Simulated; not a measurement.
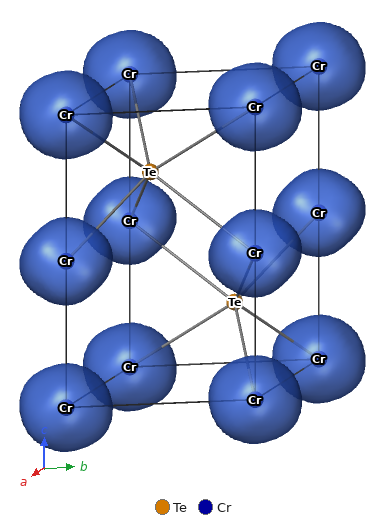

Figure. CrTe. Isosurfaces of the spin density at +0.2 (blue) and −0.2 e/Å³ (red), seen slightly off an axis. Sticks mark near contacts.

Space group P6₃/mmc; computed pressure about 5 GPa in this cell; the SCF solution may not be the lowest one; the program warned that another magnetic order may lie lower; spin-polarised.

Theory: the program Kohn-Sham DFT of a periodic cell, PBE, built-in PAW.

**Where is the spin, and how is it ordered?**

The spin density sits on Cr: +3.2 μB (×2) in one cell of 4 atoms, with smaller moments on Te (up to −0.08 μB): parallel moments (a ferromagnetic arrangement) in this solution. The cell of the calculation (4 atoms) carries 6.9 μB of net spin moment. Only one sign reaches the isovalue.

Cost: a run of the PBE single point behind this (4 atoms in its input) needed 13 s (wall time) on one thread of Intel Xeon at 2.3 GHz, with a peak memory of 0.51 GiB. The host was shared with other jobs. The program was a development build.
